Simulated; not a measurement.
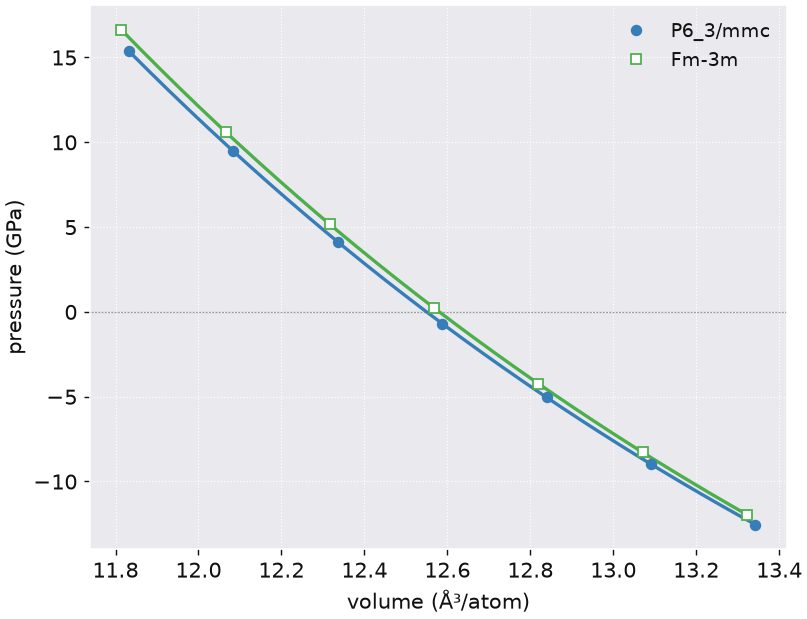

The picture above shows the pressure against volume, with one curve for each structure, for HfC.

Computed with an electronic-structure code: plane-wave DFT, no spin polarisation; energies at scaled volumes of the given cell, shape and fractions fixed, counted from the fit's minimum, third-order Birch-Murnaghan fit. Level: PBE.

occupations Fermi–Dirac; smearing width 0.05 eV; potentials built-in PAW; wave cutoff 420 eV; density cutoff 1680 eV.

Settings that differ: P6_3/mmc: k mesh 9×9×5; Fm-3m: k mesh 10×10×10.

Order the curves by fitted equilibrium volume, smallest first.

Answer. P6_3/mmc 12.550, Fm-3m 12.581 Å³/atom.

For P6_3/mmc: what does the pressure do across the range?

Answer. It falls from 15.37 GPa at volume 11.83 Å³/atom to −12.54 GPa at 13.34 Å³/atom, and changes sign near 12.55 Å³/atom.

For Fm-3m: how does the pressure vary with volume?

Answer. It falls from 16.63 GPa at volume 11.81 Å³/atom to −11.95 GPa at 13.32 Å³/atom, and changes sign near 12.58 Å³/atom.

Note: the atomic fractions, and in a volume scan the shape, are frozen while scaling, which makes layered, chain and framework solids too stiff.

Of two timed runs behind this (PBE equation of state; inputs of 2 to 4 atoms), the shorter needed 9.1 s of wall time and the longer 11 s, on 1 to 2 threads of Arm Neoverse V2 or Intel Xeon at 2.3 GHz. The hosts were shared with other jobs. The program was a development build.
